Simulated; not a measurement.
**Two runs on GaAs**

System: GaAs (P6₃mc, 4 atoms in the cell).
Method of run 1: Kohn-Sham DFT of a periodic cell, r2SCAN, built-in PAW, no spin polarisation.

The structure derives from a Materials Project entry. Text and figures count atoms from 1; the logs count them from 0 in places.

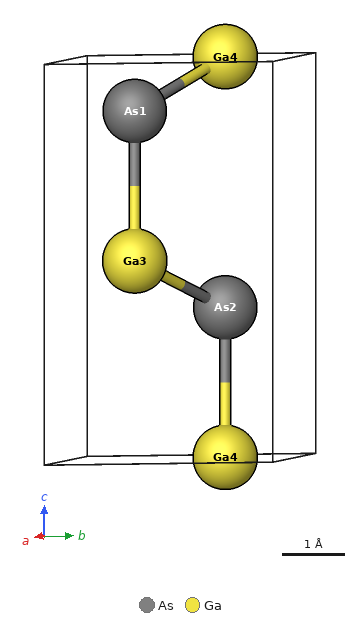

**Figure 1.** The structure as given in the input (ball-and-stick view of the cell of the calculation, seen at an oblique angle; atoms are numbered from 1 in the order of the input). An atom can appear more than once, as a periodic image. Near neighbours in the periodic cell (some may lie outside the picture): As has 4 Ga at 2.43 to 2.45 Å; Ga has 4 As at 2.43 to 2.45 Å.

**Input, run 1**
```yaml
crystal:
  lattice:
    - [3.9667870152, 0.0, 0.0]
    - [-1.9833935076, 3.4353383265, 0.0]
    - [0.0, 0.0, 6.541905783]
  atoms:
    - { symbol: As, position: [0.6666666667, 0.3333333333, 0.8740159] }
    - { symbol: As, position: [0.3333333333, 0.6666666667, 0.3740159] }
    - { symbol: Ga, position: [0.6666666667, 0.3333333333, 0.4999841] }
    - { symbol: Ga, position: [0.3333333333, 0.6666666667, 0.9999841] }
hamiltonian:
  xc: r2scan
  pseudopotentials: { kind: paw }
kpoints:
  mp_grid: { grid: [8, 8, 4] }
scf:
  occupations: { method: fermi_dirac, width: 0.05 }
output:
  forces: true
  stress: true
  eigenvalues: true
```

Launched with:
```bash
dft run input.yaml --threads 2 --pin off --max-ram 5632MiB --backend cpu --events-out ev --progress --plain --runs-dir out
```

Hardware: 2 threads of Arm Neoverse V2, 24 GiB of memory available, shared host.

**Output, shortened to warnings, some set-up lines, iterations and results (run 1)**
```
Basis set: ecut = 500 eV, 2249 PW (Γ), exchange–correlation on 120×120×192 points (64 copies of the dense FFT grid, shifted against one another)
Symmetry: 12 space group operations
k-points: 30 of 256 (time reversal used)
Initial density: superposition of atomic densities (neutral atoms: chi_scale 0, normalization atom), corrected by the library's trained network
[...]
SCF iter   1: F=—  HF=-17311.436365 eV  |F-HF|=—  |Δ(HF+E_count)|=         —  Δρ=8.21e-3  dr2=2.26e-2  dr2_τ=9.46e-3  ethr=1.77e-3  ⟨swp⟩=5.8  Hψ=3920  notcnv=0
SCF iter   2: F=—  HF=-17311.457003 eV  |F-HF|=—  |Δ(HF+E_count)|=   2.06e-2  Δρ=2.06e-3  dr2=2.21e-3  dr2_τ=7.85e-5  ethr=4.04e-5  ⟨swp⟩=2.0  Hψ=2245  notcnv=0  defer=35
SCF iter   3: F=—  HF=-17311.456671 eV  |F-HF|=—  |Δ(HF+E_count)|=   3.32e-4  Δρ=1.82e-3  dr2=1.23e-3  dr2_τ=6.97e-6  ethr=3.94e-6  ⟨swp⟩=2.0  Hψ=1425  notcnv=0  defer=35
SCF iter   4: F=—  HF=-17311.456915 eV  |F-HF|=—  |Δ(HF+E_count)|=   2.43e-4  Δρ=2.83e-4  dr2=5.05e-5  dr2_τ=1.24e-6  ethr=2.20e-6  ⟨swp⟩=3.0  Hψ=1887  notcnv=0  defer=35
SCF iter   5: F=—  HF=-17311.456892 eV  |F-HF|=—  |Δ(HF+E_count)|=   2.23e-5  Δρ=9.59e-5  dr2=5.07e-6  dr2_τ=1.81e-7  ethr=9.03e-8  ⟨swp⟩=2.0  Hψ=1825  notcnv=0  defer=35
SCF iter   6: F=—  HF=-17311.456899 eV  |F-HF|=—  |Δ(HF+E_count)|=   6.20e-6  Δρ=3.44e-5  dr2=1.25e-6  dr2_τ=1.36e-8  ethr=9.05e-9  ⟨swp⟩=2.0  Hψ=1522  notcnv=0  defer=35
SCF iter   7: F=—  HF=-17311.456900 eV  |F-HF|=—  |Δ(HF+E_count)|=   1.01e-6  Δρ=9.51e-6  dr2=1.32e-7  dr2_τ=5.93e-10  ethr=2.24e-9  ⟨swp⟩=2.0  Hψ=1225  notcnv=0  defer=35
SCF iter   8: F=-17311.456900 eV  HF=-17311.456900 eV  |F-HF|=2.55e-11  |Δ(HF+E_count)|=   1.04e-8  Δρ=8.22e-7  dr2=6.16e-10  dr2_τ=9.13e-12  ethr=1.79e-10  ⟨swp⟩=7.9  …
SCF 1 converged in 8 iterations: F = -17311.456900 eV  dr2 = 6.16e-10
SCF converged after 8 iterations
Free energy (F): -17311.456900 eV
Harris-Foulkes:  -17311.456900 eV  (|F-HF|=2.55e-11)
Internal energy: -17311.456899 eV  (E = F + TS)
E sigma→0 (E₀):  -17311.456899 eV
Entropy (-TS):   -0.000000 eV (-0.000 meV/atom)
Fermi energy:    8.793397 eV
--- Per-component energies (eV) ---
  E_band       = -653.290623
  E_kinetic    = 438.079658
  E_local      = -7813.786132  (includes V_loc(G=0)·N_el)
  E_nonlocal   = -485.752321
  E_hartree    = 3946.385661
  E_xc         = -273.707319
  E_vxc        = -288.493357  (∫ρ·V_xc dr)
  E_paw        = -7703.968771  (= ΣΔE_a)
  E_vpaw       = -411.141220  (= ΣTr[D̂ρ^β])
  E_aug_tail   = -0.000091  (compensation charges beyond the density's cutoff)
  E_vtau       = 15.033029  (kinetic-family band-sum trace: ∫τ·v_τ [+ j·A + Jᵃ·Aᵃ] dr)
  E_ewald      = -5414.486631
  E_core_change = -4.220955  (= ΣΔE_core)
  E_smearing   = -0.000000  (= −TS)
  E_closure    = 0.000000  (closes the sum)
  Σ components = -17311.456900   (vs F -17311.456900, Δ=0.00e0)
--- Forces (eV/Å), atoms counted from 1 ---
  atom   1  As     0.00000000     0.00000000    -0.01842779
  atom   2  As    -0.00000000    -0.00000000    -0.01842779
  atom   3  Ga     0.00000000     0.00000000     0.01842671
  atom   4  Ga    -0.00000000    -0.00000000     0.01842671
  max |Σ_I F_I| component: 2.16e-6 eV/Å
--- Stress (GPa, compression-positive) ---
        1.557886       0.000000       0.000000
        0.000000       1.557886       0.000000
        0.000000       0.000000       1.502291
  P = ⅓ Tr σ = 1.5394 GPa (15.394 kbar)
```

Run 2 used a changed input.

**The two runs side by side**

```csv
quantity,run 1,run 2
outcome,converged,converged
free energy per atom (eV),−4327.8642,−4240.6352
gap on the mesh (eV),1.13,0.39
pressure (GPa),1.54,−1.03
largest force (eV/Å),0.018,0.007
SCF iterations,8,7
irreducible k-points,30,30
plane waves at Γ,2249,1761
wall time (shared host),9.6 s,3.3 s
```

Which change of the input explains these differences?

The change (lines with − go, lines with + come):
```diff
-  xc: r2scan
+  xc: lda
```

The total energies belong to different methods, so their difference says nothing on which is more stable or more accurate. The gap on the mesh goes from 1.13 to 0.39 eV. The pressure goes from 1.54 to −1.03 GPa. The functional changes from r2SCAN to LDA. The SCF takes 7 iterations against 8. The default cutoff goes from 500 to 420 eV with the change. The plane waves at Γ go from 2249 to 1761. On the same kind of shared host run 2 took about 0.35 times as long.

**Output, shortened to warnings, some set-up lines, iterations and results (run 2)**
```
Basis set: ecut = 420 eV, 1761 PW (Γ)
Symmetry: 12 space group operations
k-points: 30 of 256 (time reversal used)
Initial density: superposition of atomic densities (neutral atoms: chi_scale 0, normalization atom), corrected by the library's trained network
[...]
SCF iter   1: F=—  HF=-16962.547327 eV  |F-HF|=—  |Δ(HF+E_count)|=         —  Δρ=4.80e-3  dr2=1.30e-2  ethr=1.77e-3  ⟨swp⟩=6.0  Hψ=3958  notcnv=0
SCF iter   2: F=—  HF=-16962.541153 eV  |F-HF|=—  |Δ(HF+E_count)|=   6.17e-3  Δρ=2.74e-3  dr2=3.26e-3  ethr=2.32e-5  ⟨swp⟩=2.1  Hψ=2105  notcnv=0  defer=1
SCF iter   3: F=—  HF=-16962.540758 eV  |F-HF|=—  |Δ(HF+E_count)|=   3.94e-4  Δρ=5.82e-4  dr2=2.75e-4  ethr=5.83e-6  ⟨swp⟩=2.0  Hψ=1285  notcnv=0  defer=1
SCF iter   4: F=—  HF=-16962.540644 eV  |F-HF|=—  |Δ(HF+E_count)|=   1.14e-4  Δρ=2.36e-4  dr2=3.92e-5  ethr=4.91e-7  ⟨swp⟩=2.0  Hψ=1525  notcnv=0  defer=1
SCF iter   5: F=—  HF=-16962.540632 eV  |F-HF|=—  |Δ(HF+E_count)|=   1.20e-5  Δρ=7.74e-5  dr2=6.30e-6  ethr=7.00e-8  ⟨swp⟩=2.0  Hψ=1285  notcnv=0  defer=1
SCF iter   6: F=—  HF=-16962.540634 eV  |F-HF|=—  |Δ(HF+E_count)|=   1.39e-6  Δρ=1.22e-5  dr2=1.92e-7  ethr=1.13e-8  ⟨swp⟩=2.0  Hψ=1157  notcnv=0  defer=1
SCF iter   7: F=-16962.540634 eV  HF=-16962.540634 eV  |F-HF|=1.77e-9  |Δ(HF+E_count)|=   6.64e-8  Δρ=2.04e-6  dr2=4.13e-9  ethr=1.79e-10  ⟨swp⟩=7.2  Hψ=3807  notcnv=0
SCF 1 converged in 7 iterations: F = -16962.540634 eV  dr2 = 4.13e-9
SCF converged after 7 iterations
Free energy (F): -16962.540634 eV
Harris-Foulkes:  -16962.540634 eV  (|F-HF|=1.77e-9)
Internal energy: -16962.540519 eV  (E = F + TS)
E sigma→0 (E₀):  -16962.540576 eV
Entropy (-TS):   -0.000115 eV (-0.029 meV/atom)
Fermi energy:    8.367478 eV
--- Per-component energies (eV) ---
  E_band       = -638.861490
  E_kinetic    = 441.170773
  E_local      = -7829.235259  (includes V_loc(G=0)·N_el)
  E_nonlocal   = -477.004214
  E_hartree    = 3939.223880
  E_xc         = -296.169772
  E_vxc        = -277.216940  (∫ρ·V_xc dr)
  E_paw        = -7333.646468  (= ΣΔE_a)
  E_vpaw       = -375.024451  (= ΣTr[D̂ρ^β])
  E_aug_tail   = -0.000247  (compensation charges beyond the density's cutoff)
  E_ewald      = -5414.486631
  E_core_change = 7.607420  (= ΣΔE_core)
  E_smearing   = -0.000115  (= −TS)
  E_closure    = 0.000000  (closes the sum)
  Σ components = -16962.540634   (vs F -16962.540634, Δ=0.00e0)
--- Forces (eV/Å), atoms counted from 1 ---
  atom   1  As    -0.00000000     0.00000000    -0.00653349
  atom   2  As     0.00000000    -0.00000000    -0.00653349
  atom   3  Ga    -0.00000000     0.00000000     0.00653473
  atom   4  Ga     0.00000000    -0.00000000     0.00653473
  max |Σ_I F_I| component: 2.48e-6 eV/Å
--- Stress (GPa, compression-positive) ---
       -1.000161      -0.000000       0.000000
       -0.000000      -1.000161       0.000000
        0.000000       0.000000      -1.098990
  P = ⅓ Tr σ = -1.0331 GPa (-10.331 kbar)
```
